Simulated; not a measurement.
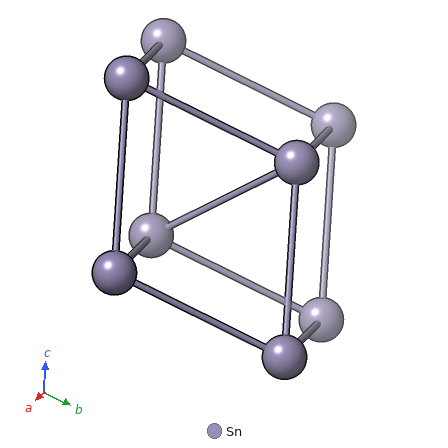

System: Sn, space group Im-3m (No. 229). The picture shows the cell.

The given structure:
```xyz
1
Lattice="-1.8947 1.8947 1.8947 1.8947 -1.8947 1.8947 1.8947 1.8947 -1.8947" Properties=species:S:1:pos:R:3 pbc="T T T"
Sn    0.0000    0.0000    0.0000
```

How it was computed, with an electronic-structure code: biaxial strain in the xy plane and strain along z of a crystal, fractional coordinates fixed, by plane-wave density functional theory with PAW datasets, free energies less that of the undisturbed cell, pressure positive in compression. Level: PBEsol, no spin polarisation.

```csv
setting,value
wave cutoff,420 eV
k mesh,18×18×18
occupations,Gaussian
smearing width,0.15 eV
k shift,"(0, 0, 0) (mesh steps)"
start,as given
```

Predict the map of the energy change and pressure over strain zz and strain xx = yy. The grid: strain zz −0.03, −0.015, 0, 0.015, 0.03 ; strain xx = yy −0.03, −0.015, 0, 0.015, 0.03.

At the origin a neighbouring grid point lies 6.40 meV/atom lower, so the given structure isn't at the minimum of this landscape. The energy change is least, −10.06 meV/atom, at strain zz of 0.03 and strain xx = yy of −0.03, and largest, 58.51 meV/atom, at strain zz of 0.03 and strain xx = yy of 0.03. The pressure is least, −5.23 GPa, at strain zz of 0.03 and strain xx = yy of 0.03, and largest, 3.34 GPa, at strain zz of −0.03 and strain xx = yy of −0.03.

Energy change (meV/atom); rows strain xx = yy, columns strain zz:
```tsv
	-0.03	-0.015	0	0.015	0.03
-0.03	7.33	0.13	-5.26	-8.63	-10.06
-0.015	-4.39	-5.97	-6.40	-5.41	-2.79
0	-7.87	-4.48	0.00	5.34	11.77
0.015	-3.40	3.97	12.73	22.32	32.55
0.03	8.21	19.06	31.31	44.59	58.51
```

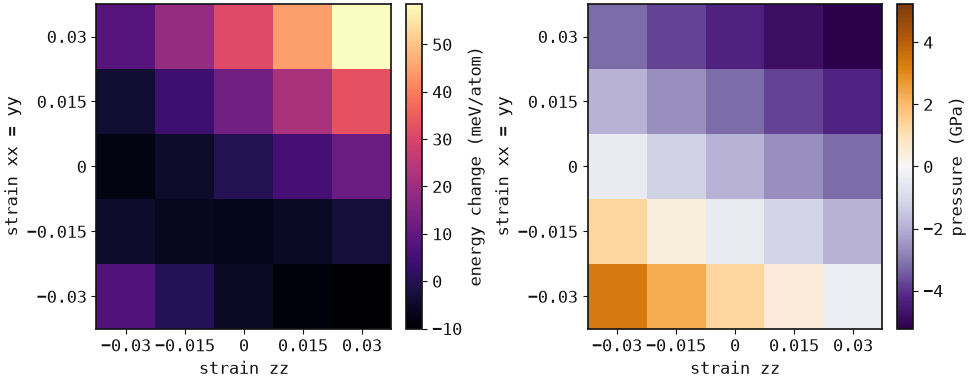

Limits of the calculation: reference crystal is not relaxed.

Run times: 25 of the runs behind this (PBEsol single point) took 4.7 to 20 s of wall time each (median 14 s), on one thread of Arm Neoverse V1 or Intel Xeon at 2.5 GHz (Skylake/Cascade Lake). Launch command: `dft run input.yaml --threads 1 --pin off --max-ram 2560MiB --backend cpu --events-out ev --progress --plain --runs-dir out`. The hosts were shared, and the program was a development build.
